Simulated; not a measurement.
**Run report: Ta, single-point calculation**

Ta (slab, 12 atoms in the cell), computed with DFT LDA, scalar-relativistic, plane waves, PAW, PAW set soft_1, no spin polarisation.

The structure derives from an entry of the Crystallography Open Database.

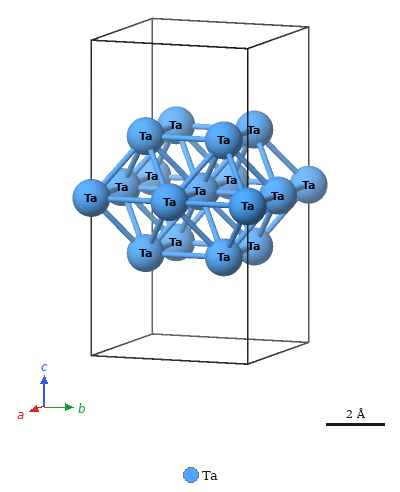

Figure 1. The input geometry (ball-and-stick view of the cell of the calculation, with the vacuum cut short, seen slightly off an axis). An atom can appear more than once, as a periodic image.

## Key numbers

```csv
quantity,value
outcome,converged
electrons treated,156
free energy,−116185.0940 eV
"work function, top face",4.84 eV
"work function, bottom face",4.84 eV
Fermi energy,2.525 eV
gap on the k-point mesh,none (metallic)
work function (upper face),4.84 eV
largest force (length of the vector),0.001 eV/Å
hardware,"4 threads of Arm Neoverse N1, 98 GiB of memory available, shared host"
wall time,19 s (CPU time 73 s)
peak memory,1.4 GiB
```

## Notes

The program warns: the PAW datasets were made with another functional. Spin–orbit coupling is left out, which matters for Ta.

## Input file
```yaml
crystal:
  lattice:
    - [5.8548097352, 0.0, 0.0]
    - [0.0, 5.8548097352, 0.0]
    - [0.0, 0.0, 20.7223219859]
  atoms:
    - { symbol: Ta, position: [0.25, 0.25, 0.1930285613] }
    - { symbol: Ta, position: [0.25, 0.75, 0.1930285613] }
    - { symbol: Ta, position: [0.75, 0.25, 0.1930285613] }
    - { symbol: Ta, position: [0.75, 0.75, 0.1930285613] }
    - { symbol: Ta, position: [0.0, 0.0, 0.2924979755] }
    - { symbol: Ta, position: [0.0, 0.5, 0.2924979755] }
    - { symbol: Ta, position: [0.5, 0.0, 0.2924979755] }
    - { symbol: Ta, position: [0.5, 0.5, 0.2924979755] }
    - { symbol: Ta, position: [0.25, 0.25, 0.3919600319] }
    - { symbol: Ta, position: [0.25, 0.75, 0.3919600319] }
    - { symbol: Ta, position: [0.75, 0.25, 0.3919600319] }
    - { symbol: Ta, position: [0.75, 0.75, 0.3919600319] }
basis:
  ecutwfc: 420
kpoints:
  mp_grid: { grid: [5, 5, 1] }
hamiltonian:
  xc: lda
  pseudopotentials: { kind: paw, paw: { folder: soft_1 } }
scf:
  occupations: { method: gaussian, width: 0.1 }
output:
  forces: true
  eigenvalues: true
efield:
  axis: 3
  dipole_correction: true
  ramp_width: 0.04
```

Run as:
```bash
dft run input.yaml --threads 4 --pin off --max-ram 12288MiB --backend cpu --events-out ev --progress --plain --runs-dir out
```

## Log
```
Warning: [file] the record states the generating functional pbe (its physics header spells it `PBE`), which answers neither for hamiltonian.xc's functional nor for the lda family's — results may be inconsistent (PPs are generated against a specific XC)
Engine: dft, aarch64-unknown-linux-gnu
Pseudopotentials: kind: paw
Pseudopotential: Ta, paw, valence charge 13, recommended cutoff 420 eV (normal), [file]
Functional definition: SPW92
  exchange = slater_x
  correlation = pw_c
Crystal: 12 atoms, lattice volume = 710.336 Å³
Basis set: ecut = 420 eV, 13849 PW (Γ)
Bands: 94, of which v1, the nominal top of the filled ones, is band 78 counted from 1 (77 counted from 0)
Symmetry: 32 space group operations
Space group: P4mm (ITA 99), of the structure as read, at distance tolerance 8.9e-5 Å
k-points: 6 of 25
Non-local potential: Ta, projectors of the file, l = 0: 3, l = 1: 2, l = 2: 2, l = 3: 1
PAW form: soft (Blöchl's): semilocal exchange-correlation on the pseudo side does not see the compensation charge
PAW frozen core: Ta, regenerated for the run's functional, and the local potential with it (the file was generated under x = pbe(κ = 0.804, μ = 0.2195149727645171), c = pbe(β = 0.06672455060314922))
PAW one-centre angular grid: Ta, 590 points (default); XC on 64 Gauss nodes
Initial density: superposition of atomic densities (neutral atoms: chi_scale 0, normalization atom)
Initial wavefunctions: pseudopotential atomic-orbital guess
Functional: x = slater, c = lda
SCF iter   1: F=—  HF=-116195.873909 eV  |F-HF|=—  |Δ(HF+E_count)|=         —  Δρ=4.11e-2  dr2=1.11e2  ethr=3.10e-3  p=0.000 e·Å  D=7.03e-7 V/Å  ΔV_dip=-0.00 eV  dr2_dipole=1.37e-6  V_vac-E_F(+/−)=7.15/7.15 eV  ⟨swp⟩=9.8  Hψ=2971  notcnv=0
efield: sawtooth ramp at fractional position 0.7725 (placed from the atoms, in the widest stretch of the axis that holds none; the zero of the levels goes with the place), width 0.0400; the density the first Hamiltonian is built on has a dipole p = 0.000 e·Å; the dipole correction subtracts the counter field D = 7.03e-7 V/Å, which shifts the + side's vacuum level by -0.00 eV against the − side's; the planar-averaged density in the ramp window peaks in size at 2.3e-6 e/Å³
preconditioner: auto → LDOS  [metal: Δε(μ)=0.007 eV  Ē_g=3.871 eV  σ=0.100 eV  W_gap=0.04  n_scr=100 (ndim 8)  ℏωp=10.8 eV  f_vac=0.581  D(μ)=21.37/eV (n_scr^D=138)  β→1.0]
SCF iter   2: F=—  HF=-116186.580019 eV  |F-HF|=—  |Δ(HF+E_count)|=    9.29e0  Δρ=2.40e-2  dr2=1.23e1  ethr=3.10e-3  p=-0.000 e·Å  D=-5.18e-5 V/Å  ΔV_dip=0.00 eV  dr2_dipole=4.94e-5  V_vac-E_F(+/−)=4.37/4.37 eV  ⟨swp⟩=4.5  Hψ=1389  notcnv=0  defer=30
SCF iter   3: F=—  HF=-116185.208399 eV  |F-HF|=—  |Δ(HF+E_count)|=    1.37e0  Δρ=5.41e-3  dr2=5.55e-1  ethr=3.10e-3  p=0.001 e·Å  D=1.87e-4 V/Å  ΔV_dip=-0.00 eV  dr2_dipole=3.97e-6  V_vac-E_F(+/−)=5.08/5.08 eV  ⟨swp⟩=3.3  Hψ=1158  notcnv=0  defer=33
SCF iter   4: F=—  HF=-116185.094757 eV  |F-HF|=—  |Δ(HF+E_count)|=   1.14e-1  Δρ=1.55e-3  dr2=2.00e-2  ethr=3.56e-4  p=0.000 e·Å  D=1.51e-5 V/Å  ΔV_dip=-0.00 eV  dr2_dipole=7.41e-7  V_vac-E_F(+/−)=4.91/4.91 eV  ⟨swp⟩=2.8  Hψ=957  notcnv=0  defer=33
SCF iter   5: F=—  HF=-116185.094430 eV  |F-HF|=—  |Δ(HF+E_count)|=   3.27e-4  Δρ=5.62e-4  dr2=3.39e-3  ethr=1.28e-5  p=0.000 e·Å  D=5.31e-5 V/Å  ΔV_dip=-0.00 eV  dr2_dipole=5.34e-7  V_vac-E_F(+/−)=4.87/4.87 eV  ⟨swp⟩=3.0  Hψ=904  notcnv=0  defer=33
SCF iter   6: F=—  HF=-116185.094084 eV  |F-HF|=—  |Δ(HF+E_count)|=   3.46e-4  Δρ=1.16e-4  dr2=1.60e-4  ethr=2.17e-6  p=-0.000 e·Å  D=-2.32e-6 V/Å  ΔV_dip=0.00 eV  dr2_dipole=2.34e-7  V_vac-E_F(+/−)=4.84/4.84 eV  ⟨swp⟩=2.5  Hψ=759  notcnv=0  defer=33
SCF iter   7: F=—  HF=-116185.094095 eV  |F-HF|=—  |Δ(HF+E_count)|=   1.14e-5  Δρ=2.66e-5  dr2=8.24e-6  ethr=1.02e-7  p=0.000 e·Å  D=2.27e-5 V/Å  ΔV_dip=-0.00 eV  dr2_dipole=8.95e-8  V_vac-E_F(+/−)=4.84/4.84 eV  ⟨swp⟩=3.2  Hψ=1013  notcnv=0  defer=33
SCF iter   8: F=—  HF=-116185.094043 eV  |F-HF|=—  |Δ(HF+E_count)|=   5.27e-5  Δρ=9.93e-6  dr2=1.35e-6  ethr=5.28e-9  p=0.000 e·Å  D=5.32e-6 V/Å  ΔV_dip=-0.00 eV  dr2_dipole=3.12e-8  V_vac-E_F(+/−)=4.84/4.84 eV  ⟨swp⟩=2.8  Hψ=985  notcnv=0  defer=33
SCF iter   9: F=-116185.094043 eV  HF=-116185.094043 eV  |F-HF|=1.09e-7  |Δ(HF+E_count)|=   1.22e-7  Δρ=3.28e-6  dr2=9.13e-8  ethr=6.41e-11  p=0.000 e·Å  D=1.17e-5 V/Å  ΔV_dip=-0.00 eV  dr2_dipole=1.13e-9  V_vac-E_F(+/−)=4.84/4.84 eV  ⟨swp⟩=18.8  Hψ=3669  notcnv=0
SCF 1 converged in 9 iterations: F = -116185.094043 eV  dr2 = 9.13e-8
  greatest PAW one-centre occupation: 0.999 electrons in one spin orbital (limit 2), on the Ta atom at site 7 (counted from 0), in its partial waves of l = 0
```

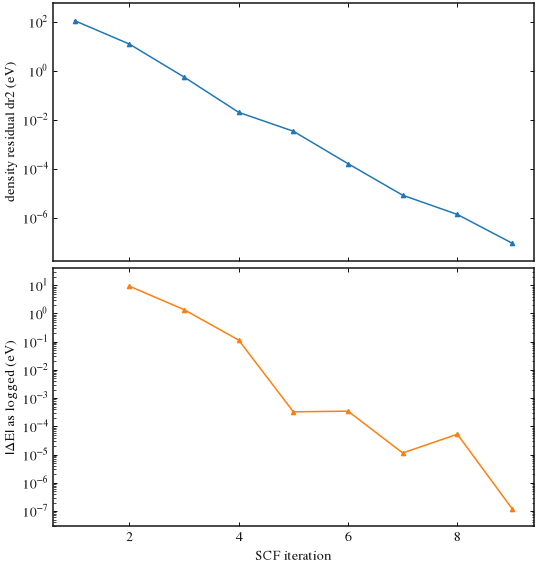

Figure 2. Convergence of the self-consistent field: density residual dr2 and size of the energy change against the SCF iteration. The residual falls at every step.

```
SCF converged after 9 iterations
Free energy (F): -116185.094043 eV
Harris-Foulkes:  -116185.094043 eV  (|F-HF|=1.09e-7)
Internal energy: -116184.999753 eV  (E = F + TS)
E sigma→0 (E₀):  -116185.046898 eV
Entropy (-TS):   -0.094290 eV (-7.858 meV/atom)
Fermi energy:    2.525459 eV
Dipole field:    D = -0.000012 V/Å  (p = -0.000048 e·Å, saw-weighted, corrected)
Work function:   Φ+ = 4.8375 eV   Φ− = 4.8372 eV
Levels:          The Fermi level and band energies are counted from a zero that moves with the ramp; work functions are not
--- Per-component energies (eV) ---
  E_band       = -3846.293572
  E_kinetic    = 4698.140650
  E_local      = -118492.692489  (includes V_loc(G=0)·N_el)
  E_nonlocal   = -71.954980
  E_hartree    = 57044.965934
  E_xc         = -3801.309461
  E_vxc        = -2782.032389  (∫ρ·V_xc dr)
  E_paw        = -96689.630231  (= ΣΔE_a)
  E_vpaw       = -1287.612858  (= ΣTr[D̂ρ^β])
  E_aug_tail   = 0.001165  (compensation charges beyond the density's cutoff)
  E_efield     = 0.000000  (sawtooth field / dipole correction)
  E_vefield    = 0.000000  (∫n·V_field dr)
  E_ewald      = 41124.371694
  E_core_change = 3.107965  (= ΣΔE_core)
  E_smearing   = -0.094290  (= −TS)
  E_closure    = 0.000000  (closes the sum)
  Σ components = -116185.094043   (vs F -116185.094043, Δ=0.00e0)
--- Forces (eV/Å), atoms counted from 1 ---
  atom   1  Ta    -0.00000000     0.00000000     0.00046726
  atom   2  Ta    -0.00000000    -0.00000000     0.00046726
  atom   3  Ta    -0.00000000     0.00000000     0.00046726
  atom   4  Ta    -0.00000000    -0.00000000     0.00046726
  atom   5  Ta     0.00000000    -0.00000000    -0.00071042
  atom   6  Ta     0.00000000    -0.00000000    -0.00071042
  atom   7  Ta     0.00000000    -0.00000000    -0.00071042
  atom   8  Ta     0.00000000    -0.00000000    -0.00071042
  atom   9  Ta     0.00000000     0.00000000     0.00026388
  atom  10  Ta     0.00000000    -0.00000000     0.00026388
  atom  11  Ta     0.00000000     0.00000000     0.00026388
  atom  12  Ta     0.00000000     0.00000000     0.00026388
  max |Σ_I F_I| component: 8.29e-5 eV/Å
--- Band table (eV; the first three rows and the last of 6) ---
  k-point 0: bands = ["-65.4187", "-65.4052", "-65.3677", "-65.3677", "-65.3676", "-65.3676", "-65.3308", "-65.3307", "-65.1870", "-65.1621", "-65.1621", "-65.1243", "-32.3552", "-32.3552", "-32.3436", "-32.3436", "-32.2965", "-32.2965", "-32.2592", "-32.1706", "-32.1706", "-32.0896", "-32.0896", "-31.9758", "-31.8969", "-31.8969", "-31.8361", "-31.8256", "-31.7800", "-31.7800", "-31.6332", "-31.6332", "-31.6145", "-31.6145", "-31.5648", "-31.5216", "-31.5216", "-31.4643", "-31.4643", "-31.4634", "-31.4634", "-31.4516", "-31.4516", "-31.4051", "-31.3523", "-31.3523", "-31.2983", "-31.2983", "-5.0784", "-2.9346", "-2.1243", "-2.0111", "-2.0111", "-1.7639", "-1.7032", "-1.7032", "-1.4865", "-0.9301", "-0.5877", "-0.5877", "-0.5523", "-0.5523", "-0.3916", "0.3848", "1.0907", "1.0907", "1.5712", "1.5712", "1.6187", "1.6187", "1.7779", "1.7779", "1.8913", "2.1048", "2.1416", "2.1918", "2.1918", "2.4399", "2.4399", "2.9076", "2.9076", "3.0520", "3.0520", "3.2609", "3.2609", "3.4929", "3.4929", "4.2328", "4.2328", "4.2660", "4.4419", "4.7365", "4.7365", "4.7585"]
  k-point 1: bands = ["-65.4140", "-65.4017", "-65.3727", "-65.3712", "-65.3642", "-65.3641", "-65.3344", "-65.3342", "-65.1846", "-65.1645", "-65.1585", "-65.1279", "-32.3366", "-32.3231", "-32.3113", "-32.2946", "-32.2708", "-32.2682", "-32.2412", "-32.1711", "-32.1195", "-32.1076", "-32.0322", "-31.9959", "-31.9208", "-31.8902", "-31.8844", "-31.8324", "-31.7580", "-31.7141", "-31.6779", "-31.6443", "-31.6207", "-31.6206", "-31.6091", "-31.5484", "-31.5257", "-31.5161", "-31.5014", "-31.4884", "-31.4690", "-31.4587", "-31.4310", "-31.4075", "-31.3750", "-31.3570", "-31.3393", "-31.3000", "-4.8131", "-2.7058", "-2.3134", "-1.8848", "-1.7437", "-1.7003", "-1.5828", "-1.4536", "-1.3304", "-0.7362", "-0.6739", "-0.5413", "-0.4697", "-0.3211", "-0.1530", "0.5236", "0.9064", "1.0377", "1.2733", "1.2825", "1.2839", "1.4234", "1.7396", "1.9222", "2.0668", "2.1269", "2.1600", "2.1855", "2.3572", "2.4122", "2.5005", "2.5158", "2.9286", "3.0716", "3.1393", "3.1609", "3.2676", "3.3136", "3.7165", "3.8070", "3.9581", "4.1392", "4.3727", "4.4340", "4.6521", "4.7394"]
  k-point 2: bands = ["-65.4014", "-65.3923", "-65.3856", "-65.3806", "-65.3550", "-65.3549", "-65.3436", "-65.3435", "-65.1783", "-65.1706", "-65.1491", "-65.1374", "-32.2898", "-32.2667", "-32.2508", "-32.2134", "-32.2016", "-32.2001", "-32.1973", "-32.1900", "-32.1798", "-32.0708", "-31.9531", "-31.9309", "-31.8802", "-31.8725", "-31.8668", "-31.8498", "-31.8012", "-31.7916", "-31.7473", "-31.6862", "-31.6787", "-31.6361", "-31.5858", "-31.5784", "-31.5688", "-31.5415", "-31.5371", "-31.5132", "-31.5016", "-31.4857", "-31.4836", "-31.4801", "-31.3916", "-31.3664", "-31.3194", "-31.3062", "-4.0937", "-3.1390", "-2.1917", "-1.8010", "-1.3643", "-1.1452", "-1.0776", "-0.9938", "-0.9165", "-0.9034", "-0.5470", "-0.4263", "-0.1420", "-0.0952", "0.4367", "0.4787", "0.5178", "0.7002", "0.7144", "0.9675", "1.3942", "1.5755", "1.6177", "1.6809", "1.8245", "1.8987", "1.9209", "2.1254", "2.3174", "2.5604", "2.7452", "2.8025", "3.0122", "3.1027", "3.2096", "3.2208", "3.3681", "3.4108", "3.5250", "3.5299", "3.6695", "3.6892", "4.0023", "4.1063", "4.1707", "4.2281"]
  k-point 5: bands = ["-65.3855", "-65.3794", "-65.3712", "-65.3712", "-65.3678", "-65.3678", "-65.3582", "-65.3563", "-65.1681", "-65.1591", "-65.1591", "-65.1488", "-32.1387", "-32.1387", "-32.1363", "-32.1264", "-32.1264", "-32.1243", "-32.0770", "-32.0746", "-32.0647", "-31.9913", "-31.9913", "-31.9057", "-31.9057", "-31.9030", "-31.8988", "-31.8792", "-31.8697", "-31.8062", "-31.7867", "-31.7867", "-31.7376", "-31.7310", "-31.7310", "-31.7234", "-31.6178", "-31.5734", "-31.5503", "-31.5503", "-31.4988", "-31.4988", "-31.4890", "-31.4691", "-31.4381", "-31.3986", "-31.3986", "-31.3612", "-3.1503", "-2.2815", "-2.2815", "-1.6609", "-1.2348", "-0.7678", "-0.7678", "-0.3985", "-0.2496", "-0.1727", "0.0819", "0.0819", "0.2536", "0.4365", "0.4606", "0.4606", "0.7784", "0.8294", "0.8294", "0.8641", "1.0693", "1.3181", "1.3181", "1.3369", "1.4555", "1.6431", "1.6431", "1.8936", "2.4209", "2.4443", "2.4958", "2.4958", "2.6604", "2.8006", "2.9108", "2.9108", "2.9981", "2.9981", "3.3717", "3.3717", "3.4802", "3.5776", "3.6343", "3.8318", "3.9773", "3.9987"]
```

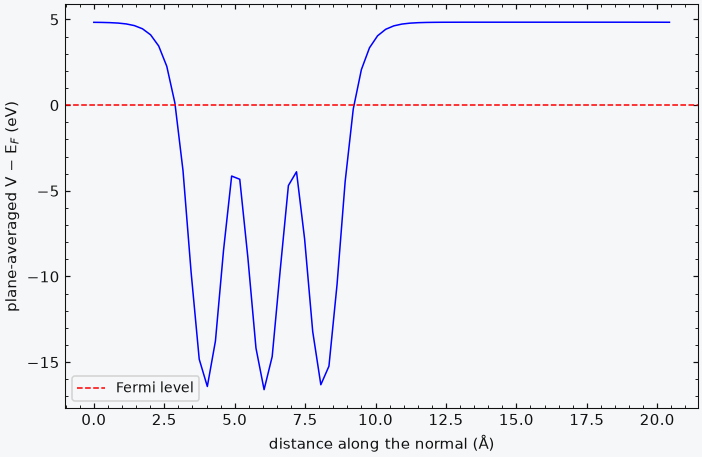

Figure 3. Plane average of the electrostatic potential energy of an electron across the cell, from the Fermi level. The vacuum level lies 4.84 eV above the Fermi level.
